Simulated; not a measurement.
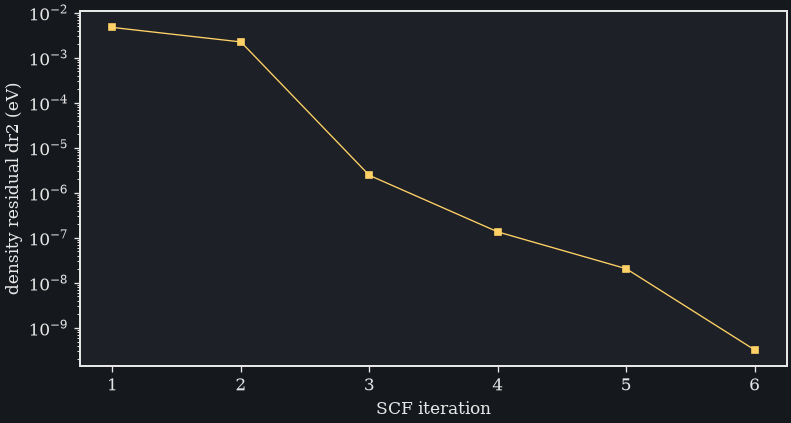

The plot shows the SCF iterations of a calculation: density residual dr2. The starting density is a sum of atomic densities corrected by a trained network.

TiAl (2 atoms in the cell), run with an electronic-structure code.

```
crystal:
  lattice:
    - [2.7846141419, 0.0, 0.0]
    - [0.0, 2.7846141419, 0.0]
    - [0.0, 0.0, 4.0221256904]
  atoms:
    - { symbol: Ti, position: [0.5, 0.5, 0.5] }
    - { symbol: Al, position: [0.0, 0.0, 0.0] }
basis:
  ecutwfc: 420
kpoints:
  mp_grid: { grid: [14, 13, 11] }
hamiltonian:
  xc: pbe
scf:
  occupations: { method: gaussian, width: 0.1 }
  max_iter: 60
output:
  forces: true
  eigenvalues: true
  stress: true
```

Run as:
```bash
dft run input.yaml --threads 1 --pin off --max-ram 2560MiB --backend cpu --events-out ev --progress --plain --runs-dir out
```

How did this run end?

Converged, in 6 iterations. The residual falls at every step. The program put off closing at iteration 5, as it still lacked some of its checks.

Is anything amiss with this input?

The input holds an odd setting (a mesh that breaks the symmetry). The SCF closed; whether the result suffers isn't judged here.

Time and hardware: the run behind this (2 atoms in its input) took 5.1 s on one thread of Intel Xeon at 2.7 GHz, with a peak memory of 0.42 GiB. The host was shared, so the time is rough. The program was a development build.
